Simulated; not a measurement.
Geometry relaxation, with input and output: Mg8NO7 (part 2 of 2)

Mg8NO7 (defect cell, 16 atoms in the cell); DFT PBE, scalar-relativistic, plane waves, PAW, spin-polarised; cutoff 420 eV, 4×4×4 k-mesh, Gaussian smearing of 0.01 eV, collinear spins. The structure derives from a Materials Project entry. It belongs to a series of runs on one base structure; here: N on a O site (b), charge +0, atoms relaxed at the host's cell.

Geometry of the input (Å; fractional positions):
```
0.0000  4.2536  -4.2536
4.2536  4.2536  0.0000
4.2536  0.0000  -4.2536
Mg -0.0000  0.0000  0.5000
Mg -0.0000  0.5000  0.5000
Mg 0.5000  0.0000  0.5000
Mg 0.5000  0.5000  0.5000
Mg -0.0000  0.0000  1.0000
Mg -0.0000  0.5000  1.0000
Mg 0.5000  -0.0000  1.0000
Mg 0.5000  0.5000  1.0000
N  0.2500  0.7500  0.2500
O  0.2500  0.2500  0.2500
O  0.7500  0.7500  0.2500
O  0.7500  0.2500  0.2500
O  0.2500  0.7500  0.7500
O  0.2500  0.2500  0.7500
O  0.7500  0.7500  0.7500
O  0.7500  0.2500  0.7500
```

**Output, continued**
```
--- Forces (eV/Å), atoms counted from 1 ---
  atom   1  Mg     0.00012631    -0.00000000    -0.00000000
  atom   2  Mg    -0.00000000    -0.00012631     0.00000000
  atom   3  Mg    -0.00000000     0.00000000     0.00000000
  atom   4  Mg     0.00000000    -0.00000000    -0.00012631
  atom   5  Mg     0.00000000     0.00000000     0.00012631
  atom   6  Mg    -0.00000000     0.00000000     0.00000000
  atom   7  Mg     0.00000000     0.00012631    -0.00000000
  atom   8  Mg    -0.00012631     0.00000000     0.00000000
  atom   9  N      0.00000000    -0.00000000     0.00000000
  atom  10  O      0.00000000    -0.00000000     0.00000000
  atom  11  O      0.00000000    -0.00000000    -0.00000000
  atom  12  O      0.00000000    -0.00000000     0.00000000
  atom  13  O      0.00000000    -0.00000000    -0.00000000
  atom  14  O      0.00000000     0.00000000    -0.00000000
  atom  15  O      0.00000000    -0.00000000     0.00000000
  atom  16  O      0.00000000     0.00000000    -0.00000000
  max |Σ_I F_I| component: 5.15e-19 eV/Å
--- Band table (eV; the first three rows and the last of 16) ---
  k-point 0 ↑: bands = ["-64.6664", "-64.6663", "-64.5017", "-64.4968", "-64.4968", "-64.4968", "-64.4943", "-64.4943", "-31.4358", "-31.4358", "-31.4358", "-31.4306", "-31.4306", "-31.4306", "-31.3009", "-31.2801", "-31.2801", "-31.2801", "-31.2786", "-31.2786", "-31.2786", "-31.2574", "-31.2574", "-31.2574", "-31.2393", "-31.2393", "-31.2393", "-31.2341", "-31.2341", "-31.2341", "-31.2315", "-31.2315", "-9.3156", "-8.1805", "-8.1805", "-8.1805", "-8.1238", "-7.9717", "-7.9717", "-3.8388", "3.2489", "3.2918", "3.2918", "3.2918", "3.8595", "3.8595", "3.8595", "6.3917", "6.3917", "6.3917", "6.5249", "6.5249", "6.5249", "7.0626", "7.0626", "7.0626", "7.0826", "7.0826", "7.4041", "7.4041", "7.4041", "8.2849", "8.2849", "8.2849", "12.5176", "15.4677", "15.4677", "15.4677", "16.1710", "16.8385", "16.8385", "16.8385", "17.4144", "17.4144", "17.8586", "20.0026", "20.1809", "20.1809", "20.1809", "20.9938", "20.9938"]
  k-point 1 ↑: bands = ["-64.6664", "-64.6663", "-64.5010", "-64.4975", "-64.4964", "-64.4964", "-64.4946", "-64.4946", "-31.4343", "-31.4343", "-31.4325", "-31.4306", "-31.4306", "-31.4290", "-31.2947", "-31.2829", "-31.2779", "-31.2761", "-31.2761", "-31.2749", "-31.2749", "-31.2596", "-31.2596", "-31.2547", "-31.2436", "-31.2436", "-31.2433", "-31.2420", "-31.2346", "-31.2346", "-31.2337", "-31.2337", "-9.1689", "-8.3541", "-8.1542", "-8.1542", "-8.1335", "-8.0068", "-8.0068", "-3.8856", "3.5210", "3.5512", "3.5512", "3.8072", "4.0698", "4.0698", "4.0799", "6.0587", "6.0587", "6.1611", "6.4826", "6.5534", "6.5534", "6.6290", "6.6290", "6.6972", "6.9551", "7.0641", "7.0641", "7.3533", "7.3533", "7.5612", "8.1929", "8.1929", "13.4063", "15.5018", "16.1442", "16.1442", "16.7064", "17.2532", "17.2532", "17.3814", "17.9683", "17.9683", "18.2804", "19.8257", "19.9906", "20.0305", "20.0305", "20.7377", "20.7377"]
  k-point 2 ↑: bands = ["-64.6663", "-64.6663", "-64.4994", "-64.4991", "-64.4956", "-64.4956", "-64.4954", "-64.4954", "-31.4317", "-31.4317", "-31.4317", "-31.4317", "-31.4282", "-31.4282", "-31.2884", "-31.2872", "-31.2710", "-31.2710", "-31.2704", "-31.2704", "-31.2659", "-31.2627", "-31.2572", "-31.2572", "-31.2555", "-31.2555", "-31.2488", "-31.2479", "-31.2351", "-31.2351", "-31.2350", "-31.2350", "-8.8651", "-8.6911", "-8.1364", "-8.0849", "-8.0849", "-8.0848", "-8.0848", "-3.9302", "3.9828", "3.9828", "4.0235", "4.0861", "4.2427", "4.2427", "5.1971", "5.2068", "5.8341", "5.8587", "5.8587", "5.8648", "5.8648", "6.6877", "6.6877", "6.7075", "6.7136", "6.8352", "6.9923", "6.9923", "7.3462", "7.3462", "8.1026", "8.1026", "14.6814", "14.9861", "17.2528", "17.2528", "17.2656", "17.2656", "17.5063", "17.9161", "19.0289", "19.0289", "19.1707", "19.1840", "19.5669", "19.5669", "20.0832", "20.2570", "20.6828"]
  k-point 7 ↓: bands = ["-64.6668", "-64.6668", "-64.4984", "-64.4979", "-64.4964", "-64.4964", "-64.4946", "-64.4946", "-31.4311", "-31.4311", "-31.4309", "-31.4309", "-31.4285", "-31.4284", "-31.2792", "-31.2792", "-31.2745", "-31.2730", "-31.2688", "-31.2688", "-31.2617", "-31.2613", "-31.2613", "-31.2595", "-31.2582", "-31.2559", "-31.2459", "-31.2459", "-31.2428", "-31.2428", "-31.2326", "-31.2324", "-8.5724", "-8.4911", "-8.4911", "-8.2361", "-7.9912", "-7.9285", "-7.9285", "-3.0930", "4.4344", "4.5012", "4.5012", "4.6566", "4.8465", "4.8465", "5.0750", "5.1352", "5.1390", "5.1855", "5.4945", "5.4945", "6.5603", "6.5603", "6.6276", "6.6424", "6.6686", "6.7046", "7.0436", "7.0436", "7.1165", "8.1040", "8.1040", "8.5095", "16.0239", "16.1926", "16.1926", "16.7226", "18.2935", "18.2935", "18.7658", "18.8916", "19.0927", "19.1280", "19.1280", "19.1527", "19.2592", "19.3038", "19.6769", "19.6769", "20.1452"]
--- Relaxed structure (3 steps of the walk, 3 accepted, 0 SCFs on fresh bases) ---
  F+E_penalty+E_count = -19766.31696188 eV   max|allowed force component| = 1.263e-4 eV/Å
  atoms:
    - { symbol: Mg, position: [-0.0012614222694987132, 0.0012614222694987132, 0.5012614222694987] }
    - { symbol: Mg, position: [-0.0012614222694987687, 0.49873857773050123, 0.5012614222694988] }
    - { symbol: Mg, position: [0.5, 0.0, 0.5] }
    - { symbol: Mg, position: [0.5012614222694987, 0.49873857773050134, 0.5012614222694987] }
    - { symbol: Mg, position: [-0.0012614222694987132, 0.0012614222694987132, 0.9987385777305013] }
    - { symbol: Mg, position: [0.0, 0.5, 1.0] }
    - { symbol: Mg, position: [0.5012614222694987, 0.0012614222694986577, 0.9987385777305013] }
    - { symbol: Mg, position: [0.5012614222694987, 0.49873857773050134, 0.9987385777305013] }
    - { symbol: N, position: [0.25, 0.75, 0.25] }
    - { symbol: O, position: [0.25, 0.25, 0.25] }
    - { symbol: O, position: [0.75, 0.75, 0.25] }
    - { symbol: O, position: [0.75, 0.25, 0.25] }
    - { symbol: O, position: [0.25, 0.75, 0.75] }
    - { symbol: O, position: [0.25, 0.25, 0.75] }
    - { symbol: O, position: [0.75, 0.75, 0.75] }
    - { symbol: O, position: [0.75, 0.25, 0.75] }
--- Löwdin populations: 16 sites ---
  site symbol       q [e]    m [muB]
     0     Mg      8.4743    -0.0049
     1     Mg      8.4743    -0.0049
     2     Mg      8.4661    -0.0016
     3     Mg      8.4743    -0.0049
     4     Mg      8.4743    -0.0049
     5     Mg      8.4661    -0.0016
     6     Mg      8.4743    -0.0049
     7     Mg      8.4743    -0.0049
     8      N      6.5141     0.7559
     9      O      7.3613     0.0486
    10      O      7.3613     0.0486
    11      O      7.3613     0.0486
    12      O      7.3613     0.0486
    13      O      7.3613     0.0486
    14      O      7.3613     0.0486
    15      O      7.3835    -0.0008
  spilling = 0.009105 (of n_electrons = 127.000000)
```

**File populations.tsv**
```
# site	symbol	l	j	q_up	q_dn
# orbitals = lowdin
# n_electrons = 127.000000
# spilling = 0.009105
0	Mg	0_2S	-	0.997898	0.997877
0	Mg	0_3S	-	0.236912	0.241851
0	Mg	1_2P	-	2.999895	2.999873
1	Mg	0_2S	-	0.997898	0.997877
1	Mg	0_3S	-	0.236912	0.241851
1	Mg	1_2P	-	2.999895	2.999873
2	Mg	0_2S	-	0.997981	0.997990
2	Mg	0_3S	-	0.234415	0.235962
2	Mg	1_2P	-	2.999898	2.999899
3	Mg	0_2S	-	0.997898	0.997877
3	Mg	0_3S	-	0.236912	0.241851
3	Mg	1_2P	-	2.999895	2.999873
4	Mg	0_2S	-	0.997898	0.997877
4	Mg	0_3S	-	0.236912	0.241851
4	Mg	1_2P	-	2.999895	2.999873
5	Mg	0_2S	-	0.997981	0.997990
5	Mg	0_3S	-	0.234415	0.235962
5	Mg	1_2P	-	2.999898	2.999899
6	Mg	0_2S	-	0.997898	0.997877
6	Mg	0_3S	-	0.236912	0.241851
6	Mg	1_2P	-	2.999895	2.999873
7	Mg	0_2S	-	0.997898	0.997877
7	Mg	0_3S	-	0.236912	0.241851
7	Mg	1_2P	-	2.999895	2.999873
8	N	0_2S	-	0.896073	0.887698
8	N	1_2P	-	2.738914	1.991438
9	O	0_2S	-	0.928561	0.928640
9	O	1_2P	-	2.776379	2.727735
10	O	0_2S	-	0.928561	0.928640
10	O	1_2P	-	2.776379	2.727735
11	O	0_2S	-	0.928561	0.928640
11	O	1_2P	-	2.776379	2.727735
12	O	0_2S	-	0.928561	0.928640
12	O	1_2P	-	2.776379	2.727735
13	O	0_2S	-	0.928561	0.928640
13	O	1_2P	-	2.776379	2.727735
14	O	0_2S	-	0.928561	0.928640
14	O	1_2P	-	2.776379	2.727735
15	O	0_2S	-	0.925785	0.926191
15	O	1_2P	-	2.765551	2.765947
```

**Trajectory as extended XYZ (Å, eV, eV/Å), 3 frames, from step=1 to step=3**
```
16
Lattice="0.0000 4.2536 -4.2536 4.2536 4.2536 0.0000 4.2536 0.0000 -4.2536" Properties=species:S:1:pos:R:3:forces:R:3 step=1 energy=-19766.30861
Mg    2.1268    0.0000   -2.1268    0.2593   0.0000   0.0000
Mg    4.2536    2.1268   -2.1268    0.0000  -0.2593   0.0000
Mg    2.1268    2.1268   -4.2536    0.0000   0.0000   0.0000
Mg    4.2536    4.2536   -4.2536    0.0000   0.0000  -0.2593
Mg    4.2536    0.0000   -4.2536    0.0000   0.0000   0.2593
Mg    6.3804    2.1268   -4.2536    0.0000   0.0000   0.0000
Mg    4.2536    2.1268   -6.3804    0.0000   0.2593   0.0000
Mg    6.3804    4.2536   -6.3804   -0.2593   0.0000   0.0000
N     4.2536    4.2536   -2.1268    0.0000   0.0000   0.0000
O     2.1268    2.1268   -2.1268    0.0000   0.0000   0.0000
O     4.2536    6.3804   -4.2536    0.0000   0.0000   0.0000
O     2.1268    4.2536   -4.2536    0.0000   0.0000   0.0000
O     6.3804    4.2536   -4.2536    0.0000   0.0000   0.0000
O     4.2536    2.1268   -4.2536    0.0000   0.0000   0.0000
O     6.3804    6.3804   -6.3804    0.0000   0.0000   0.0000
O     4.2536    4.2536   -6.3804    0.0000   0.0000   0.0000
16
Lattice="0.0000 4.2536 -4.2536 4.2536 4.2536 0.0000 4.2536 0.0000 -4.2536" Properties=species:S:1:pos:R:3:forces:R:3 step=2 energy=-19766.31635
Mg    2.1346    0.0000   -2.1268    0.0698   0.0000   0.0000
Mg    4.2536    2.1189   -2.1268    0.0000  -0.0698   0.0000
Mg    2.1268    2.1268   -4.2536    0.0000   0.0000   0.0000
Mg    4.2536    4.2536   -4.2614    0.0000   0.0000  -0.0698
Mg    4.2536    0.0000   -4.2457    0.0000   0.0000   0.0698
Mg    6.3804    2.1268   -4.2536    0.0000   0.0000   0.0000
Mg    4.2536    2.1346   -6.3804    0.0000   0.0698   0.0000
Mg    6.3725    4.2536   -6.3804   -0.0698   0.0000   0.0000
N     4.2536    4.2536   -2.1268    0.0000   0.0000   0.0000
O     2.1268    2.1268   -2.1268    0.0000   0.0000   0.0000
O     4.2536    6.3804   -4.2536    0.0000   0.0000   0.0000
O     2.1268    4.2536   -4.2536    0.0000   0.0000   0.0000
O     6.3804    4.2536   -4.2536    0.0000   0.0000   0.0000
O     4.2536    2.1268   -4.2536    0.0000   0.0000   0.0000
O     6.3804    6.3804   -6.3804    0.0000   0.0000   0.0000
O     4.2536    4.2536   -6.3804    0.0000   0.0000   0.0000
16
Lattice="0.0000 4.2536 -4.2536 4.2536 4.2536 0.0000 4.2536 0.0000 -4.2536" Properties=species:S:1:pos:R:3:forces:R:3 step=3 energy=-19766.31696
Mg    2.1375    0.0000   -2.1268    0.0001   0.0000   0.0000
Mg    4.2536    2.1161   -2.1268    0.0000  -0.0001   0.0000
Mg    2.1268    2.1268   -4.2536    0.0000   0.0000   0.0000
Mg    4.2536    4.2536   -4.2643    0.0000   0.0000  -0.0001
Mg    4.2536    0.0000   -4.2429    0.0000   0.0000   0.0001
Mg    6.3804    2.1268   -4.2536    0.0000   0.0000   0.0000
Mg    4.2536    2.1375   -6.3804    0.0000   0.0001   0.0000
Mg    6.3697    4.2536   -6.3804   -0.0001   0.0000   0.0000
N     4.2536    4.2536   -2.1268    0.0000   0.0000   0.0000
O     2.1268    2.1268   -2.1268    0.0000   0.0000   0.0000
O     4.2536    6.3804   -4.2536    0.0000   0.0000   0.0000
O     2.1268    4.2536   -4.2536    0.0000   0.0000   0.0000
O     6.3804    4.2536   -4.2536    0.0000   0.0000   0.0000
O     4.2536    2.1268   -4.2536    0.0000   0.0000   0.0000
O     6.3804    6.3804   -6.3804    0.0000   0.0000   0.0000
O     4.2536    4.2536   -6.3804    0.0000   0.0000   0.0000
```

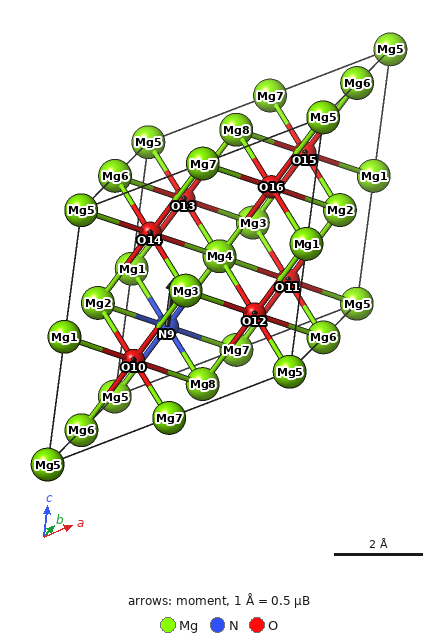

**Figure 1.** Magnetic moments of the sites as black arrows (ball-and-stick view of the cell of the calculation, seen slightly off an axis; atoms are numbered from 1 in the order of the input); small moments hardly show. The run is collinear, so the axis drawn is arbitrary. Site moments: N9 (0.58 μB). They are counted near the atoms and needn't add up to the moment of the cell.

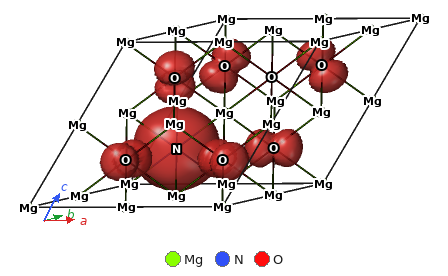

**Figure 2.** Isosurfaces of the magnetisation density (up minus down) at +0.008 (red) and −0.008 e/Å³ (blue), seen at an oblique angle. Sticks mark near contacts. The outline is the calculation cell. The largest spin moments sit on N: +0.6 μB in one cell of 16 atoms: a single local moment. The cell of the calculation (16 atoms) carries 1.0 μB net. Only one sign reaches the isovalue. The plotted fields are those of the smooth pseudo-waves, so they aren't physical inside the PAW spheres.

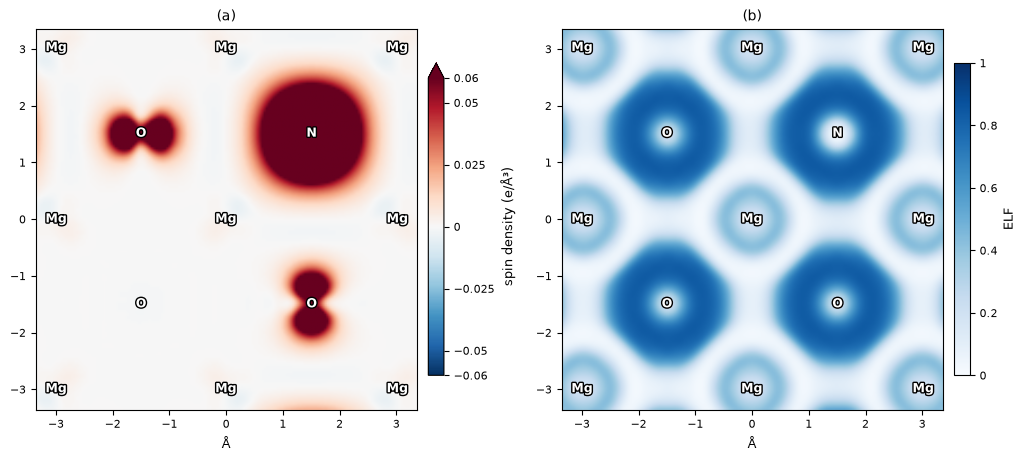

**Figure 3.** (a) spin density (up minus down); (b) electron localisation function on the (011) plane of the calculation cell. Mg–O (2.12 Å): the ELF is about 0.35 at the midpoint; no shared pair; the contact is polar. Mg–N (2.14 Å): the ELF is about 0.40 at the midpoint (no shared pair; the contact is polar). The largest spin moments sit on N: +0.6 μB in one cell of 16 atoms: a single local moment. The cell of the calculation (16 atoms) carries 1.0 μB net.

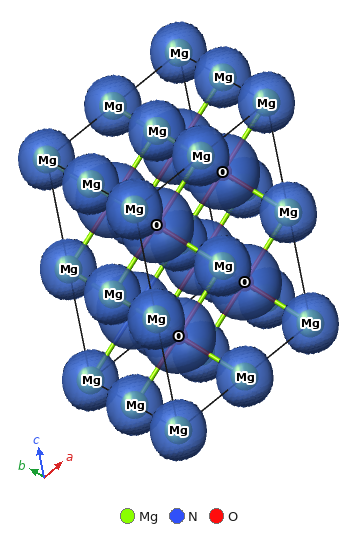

**Figure 4.** Isosurface of the valence charge density (pseudo) at 0.4 e/Å³ (blue), seen slightly off an axis. Sticks mark near contacts. The outline is the calculation cell. At this value the density breaks into separate islands; it holds about 85 % of the electrons treated as valence (semicore included). It is pinched off along the Mg–O (2.12 Å) and Mg–N (2.14 Å) contacts. On the grid the lowest density along these lines, outside the cores, is 0.28 e/Å³ (Mg–O, 2.12 Å) and 0.3 e/Å³ (Mg–N, 2.14 Å).

Cost: the PBE relaxation behind this (16 atoms in its input) took 14 s (wall time) on 4 threads of Intel Xeon at 2.7 GHz, with a peak memory of 0.73 GiB. Command: `dft run input.yaml --threads 4 --pin off --max-ram 10240MiB --backend cpu --events-out ev --progress --plain --runs-dir out`. The machine was shared with other jobs. The program was a development build.
